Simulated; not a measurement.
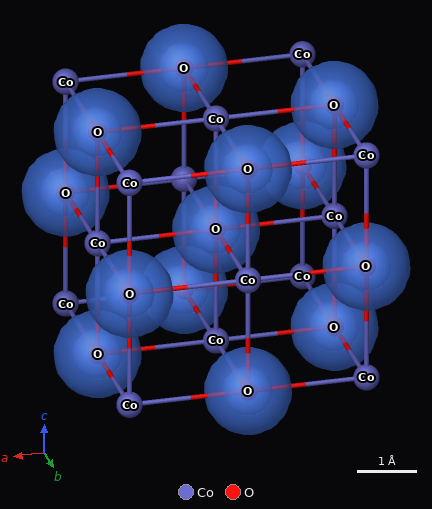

*CoO. Isosurface of the ELF at 0.75 (blue), seen at an oblique angle. Only the valence region is drawn (cores and ρ < 0.01 e/Å³ removed). Sticks mark near contacts.*

Space group Fm-3m; a cell that goes back to a database of computed crystals (as listed there, or changed since), not necessarily the ambient phase; spin-polarised.

All numbers below come from an electronic-structure code, DFT PBEsol, scalar-relativistic, plane waves, PAW.

Core electrons are frozen (PAW), and the valence fields are smoothed inside the atomic spheres.

Identify the bonds, lone pairs and shells in this picture.

The ELF exceeds this value in four regions wrapped around O (the valence shell of each), counted in one cell of 8 atoms. Any copies at cell faces, edges or corners count once. Along the contacts the grid gives the following. Co–O (2.09 Å): the ELF peaks at about 0.80 in the valence shell of O, 0.6 Å from its nucleus, and is about 0.15 at the midpoint: no shared electron pair shows on this line.

Metal or insulator at this level of theory?

It has no gap at the Fermi level in this calculation; for some compounds with open d or f shells that is a failure of the functional, or of the magnetic order tried, and not a property.

The PBEsol cell relaxation behind this (8 atoms in its input) took 1.8 min of wall time on one thread of Intel Xeon Platinum 8488C (Sapphire Rapids), with a peak memory of 0.58 GiB. Command: `dft run input.yaml --threads 1 --pin off --max-ram 2560MiB --backend cpu --events-out ev --progress --plain --runs-dir out`. The host was shared, and the program was a development build.
